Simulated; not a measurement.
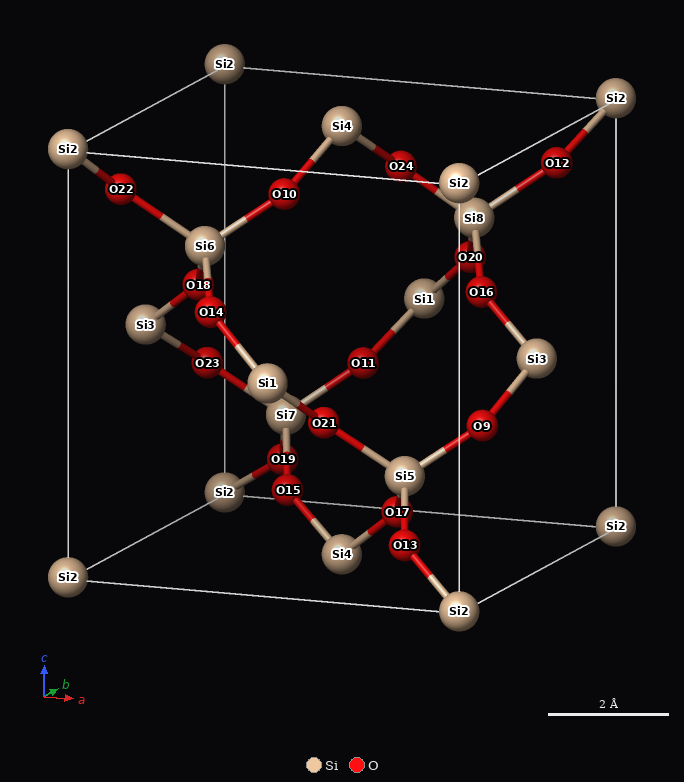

**Figure 1.** The input geometry (ball-and-stick view of the cell of the calculation, seen slightly off an axis; atoms are numbered from 1 in the order of the input).

SiO₂: geometry relaxation (part 1 of 2)

System: SiO₂ (P1, 24 atoms in the cell).
Method: DFT PBEsol, scalar-relativistic, plane waves, PAW, no spin polarisation.

The structure derives from a Materials Project entry. It belongs to a series of runs on one base structure; here: the perfect supercell shaken and relaxed. Figures and captions count atoms from 1; the log counts them from 0 in places.

## Output
```
Engine: dft, aarch64-unknown-linux-gnu
Pseudopotentials: kind: paw
Pseudopotential: Si, paw, valence charge 4, recommended cutoff 420 eV (normal), Si.paw
Pseudopotential: O, paw, valence charge 6, recommended cutoff 420 eV (normal), O.paw
Functional definition: PBEsol
  exchange = pbesol_x
  correlation = pbesol_c
Crystal: 24 atoms, lattice volume = 364.099 Å³
Basis set: ecut = 420 eV, 7109 PW (Γ), exchange–correlation on 96×96×100 points (8 copies of the dense FFT grid, shifted against one another)
Bands: 88, of which v1, the nominal top of the filled ones, is band 64 counted from 1 (63 counted from 0)
Symmetry: 1 space group operations
Space group: P1 (ITA 1), of the structure as read, at distance tolerance 7.1e-5 Å
k-points: 4 of 8 (time reversal used)
Non-local potential: Si, projectors of the file, l = 0: 2, l = 1: 2, l = 2: 2
Non-local potential: O, projectors of the file, l = 0: 2, l = 1: 2, l = 2: 1
PAW form: soft (Blöchl's): semilocal exchange-correlation on the pseudo side does not see the compensation charge
PAW frozen core: Si, regenerated for the run's functional, and the local potential with it (the file was generated under x = pbe(κ = 0.804, μ = 0.2195149727645171), c = pbe(β = 0.06672455060314922))
PAW frozen core: O, regenerated for the run's functional, and the local potential with it (the file was generated under x = pbe(κ = 0.804, μ = 0.2195149727645171), c = pbe(β = 0.06672455060314922))
PAW one-centre angular grid: Si, 110 points (default); XC on 64 Gauss nodes
PAW one-centre angular grid: O, 110 points (default); XC on 64 Gauss nodes
Initial density: superposition of atomic densities (neutral atoms: chi_scale 0, normalization atom), corrected by the library's trained network
Initial wavefunctions: pseudopotential atomic-orbital guess
Functional: x = pbesol(κ = 0.804, μ = 0.12345679012345678), c = pbesol(β = 0.046)
SCF iter   1: F=—  HF=-13971.743501 eV  |F-HF|=—  |Δ(HF+E_count)|=         —  Δρ=1.01e-2  dr2=2.74e-1  ethr=1.77e-3  ⟨swp⟩=7.0  Hψ=1740  notcnv=0  defer=57
preconditioner: auto → Resta (q_TF=auto, 2.292 Å⁻¹)  ε∞=2.8  [insulator: Δε(μ)=6.217 eV  Ē_g=16.372 eV  σ=0.020 eV  W_gap=1.00  n_scr=80 (ndim 8)  ℏωp=22.0 eV  f_vac=0.258  D(μ)=0.00/eV (n_scr^D=0)  ε∞_Penn≈2.8]
SCF iter   2: F=—  HF=-13971.665948 eV  |F-HF|=—  |Δ(HF+E_count)|=   7.76e-2  Δρ=1.40e-3  dr2=2.37e-3  ethr=2.14e-4  ⟨swp⟩=2.0  Hψ=616  notcnv=0  defer=80
SCF iter   3: F=—  HF=-13971.667265 eV  |F-HF|=—  |Δ(HF+E_count)|=   1.32e-3  Δρ=5.93e-4  dr2=6.13e-4  ethr=1.85e-6  ⟨swp⟩=2.0  Hψ=523  notcnv=0  defer=80
SCF iter   4: F=—  HF=-13971.668048 eV  |F-HF|=—  |Δ(HF+E_count)|=   7.83e-4  Δρ=1.21e-4  dr2=4.11e-5  ethr=4.79e-7  ⟨swp⟩=2.0  Hψ=416  notcnv=0  defer=80
iter 5 did not close the SCF: its close was put off for the readings that it lacked (scf_convergence_deferred on its scf_iter line)
SCF iter   5: F=-13971.668068 eV  HF=-13971.668064 eV  |F-HF|=4.35e-6  |Δ(HF+E_count)|=   1.57e-5  Δρ=3.42e-5  dr2=3.66e-6  ethr=3.21e-8  ⟨swp⟩=2.0  Hψ=519  notcnv=0  defer=80
SCF iter   6: F=-13971.668070 eV  HF=-13971.668069 eV  |F-HF|=5.71e-7  |Δ(HF+E_count)|=   5.18e-6  Δρ=8.67e-6  dr2=2.77e-7  ethr=2.86e-9  ⟨swp⟩=12.2  Hψ=2149  notcnv=0
SCF 1 converged in 6 iterations: F = -13971.668070 eV  dr2 = 2.77e-7
  greatest PAW one-centre occupation: 0.866 electrons in one spin orbital (limit 2), on the O atom at site 23 (counted from 0), in its partial waves of l = 0
relax step   1: F+E_penalty+E_count = -13971.66806957 eV  Δ(F+E_penalty+E_count) = +0.000e0 eV  max|allowed force component| = 5.384e0 eV/Å  Δτ_max = 0.0000 Å  (6 SCF iters, dr2 threshold 2.25e-5 eV, accepted)
Initial density: handed on by an earlier stage of this run
Initial wavefunctions: those handed on with the density
iter 1 solved again at ethr=9.21e-5 eV; its pass at ethr=3.10e-3 eV (dr2=1.18e-1 eV) is discarded
SCF iter   1: F=—  HF=-13972.484421 eV  |F-HF|=—  |Δ(HF+E_count)|=         —  Δρ=5.85e-3  dr2=1.22e-1  ethr=9.21e-5  ⟨swp⟩=1.5  Hψ=1032  notcnv=0  defer=80
preconditioner: auto → Resta (q_TF=auto, 2.292 Å⁻¹)  ε∞=2.8  [insulator: Δε(μ)=6.468 eV  Ē_g=16.492 eV  σ=0.020 eV  W_gap=1.00  n_scr=80 (ndim 8)  ℏωp=22.0 eV  f_vac=0.256  D(μ)=0.00/eV (n_scr^D=0)  ε∞_Penn≈2.8]
SCF iter   2: F=—  HF=-13972.446141 eV  |F-HF|=—  |Δ(HF+E_count)|=   3.83e-2  Δρ=2.61e-3  dr2=2.18e-2  ethr=9.21e-5  ⟨swp⟩=3.0  Hψ=519  notcnv=0  defer=80
SCF iter   3: F=—  HF=-13972.439367 eV  |F-HF|=—  |Δ(HF+E_count)|=   6.77e-3  Δρ=9.03e-4  dr2=2.10e-3  ethr=1.70e-5  ⟨swp⟩=2.8  Hψ=484  notcnv=0  defer=80
SCF iter   4: F=—  HF=-13972.438980 eV  |F-HF|=—  |Δ(HF+E_count)|=   3.86e-4  Δρ=2.53e-4  dr2=2.34e-4  ethr=1.64e-6  ⟨swp⟩=2.0  Hψ=554  notcnv=0  defer=80
SCF iter   5: F=-13972.439009 eV  HF=-13972.439003 eV  |F-HF|=6.76e-6  |Δ(HF+E_count)|=   2.22e-5  Δρ=6.14e-5  dr2=1.75e-5  ethr=7.81e-8  ⟨swp⟩=13.5  Hψ=2196  notcnv=0
SCF 2 converged in 5 iterations: F = -13972.439009 eV  dr2 = 1.75e-5
  greatest PAW one-centre occupation: 0.864 electrons in one spin orbital (limit 2), on the O atom at site 23 (counted from 0), in its partial waves of l = 0
relax step   2: F+E_penalty+E_count = -13972.43900948 eV  Δ(F+E_penalty+E_count) = -7.709e-1 eV  max|allowed force component| = 3.041e0 eV/Å  Δτ_max = 0.0590 Å  (5 SCF iters, dr2 threshold 1.00e-4 eV, accepted)
iter 1 solved again at ethr=2.26e-4 eV; its pass at ethr=3.10e-3 eV (dr2=2.89e-1 eV) is discarded
SCF iter   1: F=—  HF=-13973.098990 eV  |F-HF|=—  |Δ(HF+E_count)|=         —  Δρ=9.61e-3  dr2=2.99e-1  ethr=2.26e-4  ⟨swp⟩=1.2  Hψ=1244  notcnv=0  defer=80
preconditioner: auto → Resta (q_TF=auto, 2.292 Å⁻¹)  ε∞=2.8  [insulator: Δε(μ)=6.727 eV  Ē_g=16.480 eV  σ=0.020 eV  W_gap=1.00  n_scr=80 (ndim 8)  ℏωp=22.0 eV  f_vac=0.254  D(μ)=0.00/eV (n_scr^D=0)  ε∞_Penn≈2.8]
SCF iter   2: F=—  HF=-13973.004308 eV  |F-HF|=—  |Δ(HF+E_count)|=   9.47e-2  Δρ=4.37e-3  dr2=6.23e-2  ethr=2.26e-4  ⟨swp⟩=3.5  Hψ=485  notcnv=0  defer=80
SCF iter   3: F=—  HF=-13972.984725 eV  |F-HF|=—  |Δ(HF+E_count)|=   1.96e-2  Δρ=1.63e-3  dr2=7.07e-3  ethr=4.86e-5  ⟨swp⟩=3.0  Hψ=576  notcnv=0  defer=80
SCF iter   4: F=—  HF=-13972.983279 eV  |F-HF|=—  |Δ(HF+E_count)|=   1.45e-3  Δρ=4.07e-4  dr2=7.00e-4  ethr=5.52e-6  ⟨swp⟩=2.0  Hψ=526  notcnv=0  defer=80
SCF iter   5: F=—  HF=-13972.983374 eV  |F-HF|=—  |Δ(HF+E_count)|=   9.52e-5  Δρ=1.12e-4  dr2=5.26e-5  ethr=7.81e-8  ⟨swp⟩=14.0  Hψ=2398  notcnv=0
SCF iter   6: F=-13972.983401 eV  HF=-13972.983407 eV  |F-HF|=5.52e-6  |Δ(HF+E_count)|=   3.24e-5  Δρ=7.71e-5  dr2=1.72e-5  ethr=4.11e-8  ⟨swp⟩=7.0  Hψ=1504  notcnv=0
SCF 3 converged in 6 iterations: F = -13972.983401 eV  dr2 = 1.72e-5
  greatest PAW one-centre occupation: 0.860 electrons in one spin orbital (limit 2), on the O atom at site 19 (counted from 0), in its partial waves of l = 0
relax step   3: F+E_penalty+E_count = -13972.98340129 eV  Δ(F+E_penalty+E_count) = -5.444e-1 eV  max|allowed force component| = 4.032e-2 eV/Å  Δτ_max = 0.0988 Å  (6 SCF iters, dr2 threshold 1.00e-4 eV, accepted)
iter 1 solved again at ethr=1.34e-8 eV; its pass at ethr=3.10e-3 eV (dr2=1.72e-5 eV) is discarded
SCF iter   1: F=—  HF=-13972.983122 eV  |F-HF|=—  |Δ(HF+E_count)|=         —  Δρ=7.70e-5  dr2=1.71e-5  ethr=1.34e-8  ⟨swp⟩=1.0  Hψ=848  notcnv=0
preconditioner: auto → Resta (q_TF=auto, 2.292 Å⁻¹)  ε∞=2.8  [insulator: Δε(μ)=6.757 eV  Ē_g=16.478 eV  σ=0.020 eV  W_gap=1.00  n_scr=80 (ndim 8)  ℏωp=22.0 eV  f_vac=0.253  D(μ)=0.00/eV (n_scr^D=0)  ε∞_Penn≈2.8]
SCF iter   2: F=—  HF=-13972.983407 eV  |F-HF|=—  |Δ(HF+E_count)|=   2.85e-4  Δρ=2.04e-5  dr2=2.08e-6  ethr=1.34e-8  ⟨swp⟩=2.0  Hψ=505  notcnv=0
SCF iter   3: F=—  HF=-13972.983408 eV  |F-HF|=—  |Δ(HF+E_count)|=   1.65e-6  Δρ=1.14e-5  dr2=8.90e-7  ethr=1.62e-9  ⟨swp⟩=3.0  Hψ=541  notcnv=0
SCF iter   4: F=—  HF=-13972.983410 eV  |F-HF|=—  |Δ(HF+E_count)|=   1.58e-6  Δρ=7.73e-6  dr2=2.49e-7  ethr=6.95e-10  ⟨swp⟩=2.0  Hψ=400  notcnv=0
SCF iter   5: F=-13972.983410 eV  HF=-13972.983410 eV  |F-HF|=1.88e-8  |Δ(HF+E_count)|=   2.89e-7  Δρ=1.25e-6  dr2=9.75e-9  ethr=7.81e-11  ⟨swp⟩=7.0  Hψ=1469  notcnv=0
SCF 4 converged in 5 iterations: F = -13972.983410 eV  dr2 = 9.75e-9
relax step   4: F+E_penalty+E_count = -13972.98341017 eV  Δ(F+E_penalty+E_count) = -8.875e-6 eV  max|allowed force component| = 4.045e-2 eV/Å  Δτ_max = 0.0000 Å  (5 SCF iters, accepted)
SCF iter   1: F=—  HF=-13972.987087 eV  |F-HF|=—  |Δ(HF+E_count)|=         —  Δρ=1.59e-3  dr2=5.92e-3  ethr=9.62e-5  ⟨swp⟩=3.0  Hψ=720  notcnv=0  defer=80
preconditioner: auto → Resta (q_TF=auto, 2.292 Å⁻¹)  ε∞=2.8  [insulator: Δε(μ)=6.776 eV  Ē_g=16.488 eV  σ=0.020 eV  W_gap=1.00  n_scr=80 (ndim 8)  ℏωp=22.0 eV  f_vac=0.253  D(μ)=0.00/eV (n_scr^D=0)  ε∞_Penn≈2.8]
SCF iter   2: F=—  HF=-13972.985585 eV  |F-HF|=—  |Δ(HF+E_count)|=   1.50e-3  Δρ=8.38e-4  dr2=1.68e-3  ethr=4.63e-6  ⟨swp⟩=1.0  Hψ=408  notcnv=0  defer=80
SCF iter   3: F=—  HF=-13972.985168 eV  |F-HF|=—  |Δ(HF+E_count)|=   4.17e-4  Δρ=3.33e-4  dr2=2.74e-4  ethr=1.31e-6  ⟨swp⟩=2.0  Hψ=464  notcnv=0  defer=80
SCF iter   4: F=—  HF=-13972.985098 eV  |F-HF|=—  |Δ(HF+E_count)|=   7.00e-5  Δρ=7.20e-5  dr2=9.82e-6  ethr=2.14e-7  ⟨swp⟩=2.0  Hψ=483  notcnv=0  defer=80
SCF iter   5: F=—  HF=-13972.985368 eV  |F-HF|=—  |Δ(HF+E_count)|=   2.71e-4  Δρ=2.94e-5  dr2=2.27e-6  ethr=7.67e-9  ⟨swp⟩=2.0  Hψ=519  notcnv=0  defer=80
SCF iter   6: F=—  HF=-13972.985368 eV  |F-HF|=—  |Δ(HF+E_count)|=   4.31e-7  Δρ=1.01e-5  dr2=3.09e-7  ethr=1.77e-9  ⟨swp⟩=2.0  Hψ=495  notcnv=0  defer=80
SCF iter   7: F=-13972.985368 eV  HF=-13972.985368 eV  |F-HF|=2.47e-9  |Δ(HF+E_count)|=   1.92e-7  Δρ=5.28e-6  dr2=7.28e-8  ethr=7.81e-11  ⟨swp⟩=13.8  Hψ=2077  notcnv=0
SCF 5 converged in 7 iterations: F = -13972.985368 eV  dr2 = 7.28e-8
relax step   5: F+E_penalty+E_count = -13972.98536800 eV  Δ(F+E_penalty+E_count) = -1.958e-3 eV  max|allowed force component| = 1.679e-3 eV/Å  Δτ_max = 0.0190 Å  (7 SCF iters, accepted)
```

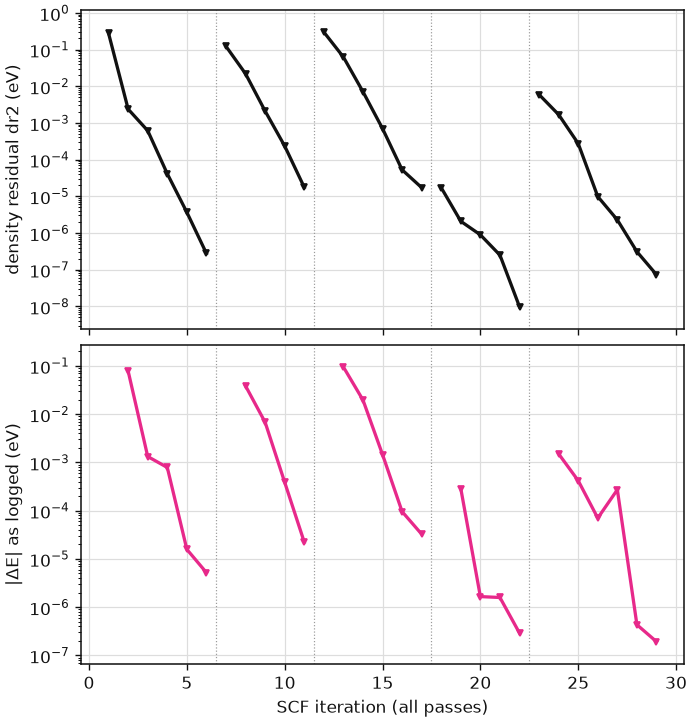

**Figure 2.** Convergence of the self-consistent field: density residual dr2 and size of the energy change against the SCF iteration. The dotted lines part the SCF passes of the relaxation: geometry steps, rejected trials and re-solves on a re-selected basis. The 5 passes take 5 to 7 iterations each, 29 in all.

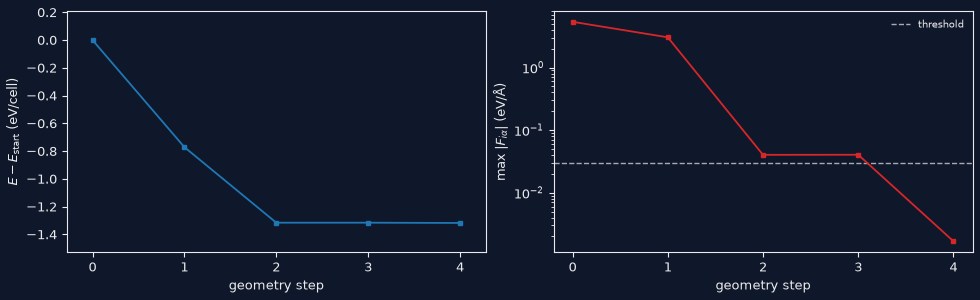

**Figure 3.** Progress of the relaxation, step by step (the first geometry is step 0 here and step 1 in the log).

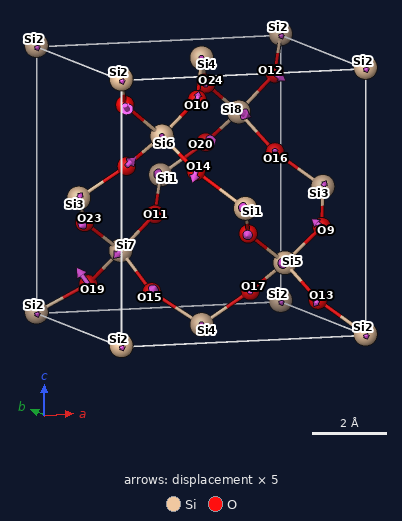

**Figure 4.** The starting structure with the displacements as pink arrows, magnified 5 times (ball-and-stick view of the cell of the calculation, seen slightly off an axis). The largest moves, 0.12 Å, are those of O19 and O22. Largest moves by element: O 0.12 Å, Si 0.09 Å. The cell stays as it was. Distances before and after: Si8–O24 1.515 → 1.619 Å, Si6–O22 1.724 → 1.620 Å, Si2–O22 1.518 → 1.620 Å, Si1–O14 1.684 → 1.620 Å. Among the angles that change: O15–Si7–O19 102.1° → 111.0°, Si1–O20–Si8 152.2° → 145.6°, O20–Si1–O21 114.9° → 108.7°. The space group (tolerance 0.01 Å) goes from P1 (No. 1) to P2_12_12_1 (No. 19). Over 4 geometry steps the energy falls by 1.317 eV per cell of the calculation. Largest force component: 5.4 eV/Å at the start, 0.0017 eV/Å at the end. (Atoms are counted from 1 in the order of the input.)

```
SCF converged after 7 iterations
Free energy (F): -13972.985368 eV
Harris-Foulkes:  -13972.985368 eV  (|F-HF|=2.47e-9)
Internal energy: -13972.985368 eV  (E = F + TS)
E sigma→0 (E₀):  -13972.985368 eV
Fermi energy:    3.901421 eV
--- Per-component energies (eV) ---
  E_band       = -774.192678
  E_kinetic    = 3206.263362
  E_local      = -9400.771629  (includes V_loc(G=0)·N_el)
  E_nonlocal   = 967.842954
  E_hartree    = 3472.910480
  E_xc         = -1611.262840
  E_vxc        = -1881.023705  (∫ρ·V_xc dr)
  E_paw        = -6447.343054  (= ΣΔE_a)
  E_vpaw       = -612.366032  (= ΣTr[D̂ρ^β])
  E_aug_tail   = 0.041649  (compensation charges beyond the density's cutoff)
  E_ewald      = -4161.483380
  E_core_change = 0.817092  (= ΣΔE_core)
  E_smearing   = -0.000000  (= −TS)
  E_closure    = -0.000000  (closes the sum)
  Σ components = -13972.985368   (vs F -13972.985368, Δ=0.00e0)
--- Forces (eV/Å), atoms counted from 1 ---
  atom   1  Si     0.00063685     0.00017372    -0.00014558
  atom   2  Si    -0.00021740     0.00002485     0.00001355
  atom   3  Si    -0.00044038    -0.00000119     0.00020718
  atom   4  Si    -0.00039993    -0.00007375    -0.00038620
  atom   5  Si    -0.00008012     0.00029376    -0.00003667
  atom   6  Si    -0.00025794    -0.00042491     0.00036974
  atom   7  Si    -0.00092905    -0.00045930    -0.00010253
  atom   8  Si     0.00064337    -0.00064462    -0.00019166
  atom   9  O     -0.00042884    -0.00021430     0.00000371
  atom  10  O     -0.00079335     0.00017967    -0.00017074
  atom  11  O      0.00128152     0.00036165    -0.00118175
  atom  12  O      0.00111547     0.00126288    -0.00166251
  atom  13  O      0.00018461    -0.00040891     0.00017078
  atom  14  O     -0.00037019    -0.00091574     0.00159269
  atom  15  O     -0.00005327    -0.00017954    -0.00003612
  atom  16  O     -0.00088344    -0.00055583     0.00040975
  atom  17  O      0.00032528     0.00017200     0.00133064
  atom  18  O     -0.00034583     0.00096764    -0.00046382
  atom  19  O      0.00048064    -0.00035172    -0.00026814
  atom  20  O     -0.00076051    -0.00072081    -0.00162570
  atom  21  O      0.00067320     0.00056491     0.00134309
  atom  22  O      0.00167786     0.00026305     0.00140770
  atom  23  O     -0.00031642     0.00001217    -0.00081201
  atom  24  O     -0.00078104     0.00073537     0.00022978
  max |Σ_I F_I| component: 6.11e-5 eV/Å
--- Band table (eV) ---
  k-point 0: bands = ["-18.2939", "-17.9024", "-17.9024", "-17.8996", "-17.1973", "-17.1972", "-17.1840", "-16.6731", "-16.4234", "-16.4168", "-16.4166", "-16.4102", "-16.4055", "-16.3878", "-16.3875", "-16.3618", "-8.1620", "-7.3011", "-7.3003", "-7.2324", "-5.8841", "-5.8838", "-5.7390", "-5.0723", "-4.7947", "-4.5170", "-4.4931", "-4.4304", "-4.4301", "-4.3506", "-4.2868", "-4.2865", "-2.2099", "-2.2095", "-2.1428", "-1.9218", "-1.8937", "-1.8934", "-1.7040", "-1.5716", "-1.5700", "-1.4668", "-1.4663", "-1.4422", "-1.1215", "-1.0571", "-1.0567", "-0.9889", "-0.9279", "-0.8526", "-0.6499", "-0.6497", "-0.4053", "-0.2496", "-0.2495", "-0.1063", "0.0802", "0.0805", "0.0828", "0.3698", "0.3951", "0.3968", "0.4164", "0.5126", "7.2886", "8.8744", "8.9326", "8.9332", "9.7161", "9.9664", "9.9810", "9.9817", "10.0604", "10.2203", "10.2206", "10.2552", "10.5725", "10.5747", "10.7097", "10.9648", "11.2155", "11.2166", "11.4947", "11.5441", "11.8724", "11.8974", "11.8977", "12.0937"]
  k-point 1: bands = ["-18.2940", "-17.9024", "-17.9024", "-17.8995", "-17.1973", "-17.1972", "-17.1839", "-16.6733", "-16.4234", "-16.4169", "-16.4166", "-16.4103", "-16.4055", "-16.3877", "-16.3874", "-16.3615", "-8.1623", "-7.3010", "-7.3003", "-7.2318", "-5.8842", "-5.8838", "-5.7393", "-5.0724", "-4.7944", "-4.5169", "-4.4932", "-4.4304", "-4.4300", "-4.3508", "-4.2868", "-4.2866", "-2.2100", "-2.2095", "-2.1425", "-1.9221", "-1.8935", "-1.8933", "-1.7036", "-1.5717", "-1.5702", "-1.4671", "-1.4665", "-1.4424", "-1.1212", "-1.0568", "-1.0564", "-0.9888", "-0.9279", "-0.8529", "-0.6499", "-0.6498", "-0.4058", "-0.2498", "-0.2497", "-0.1064", "0.0801", "0.0804", "0.0829", "0.3691", "0.3954", "0.3970", "0.4162", "0.5139", "7.2889", "8.8739", "8.9322", "8.9328", "9.7163", "9.9663", "9.9817", "9.9822", "10.0601", "10.2195", "10.2199", "10.2550", "10.5732", "10.5754", "10.7105", "10.9636", "11.2160", "11.2170", "11.4967", "11.5431", "11.8714", "11.8974", "11.8976", "12.0937"]
```

The PBEsol relaxation behind this (24 atoms in its input) took 15 s of wall time on 8 threads of Arm Neoverse V1, with a peak memory of 0.87 GiB. Command: `dft run input.yaml --threads 8 --pin off --max-ram 14336MiB --backend cpu --events-out ev --progress --plain --runs-dir out`. The host was shared, and the program was a development build.
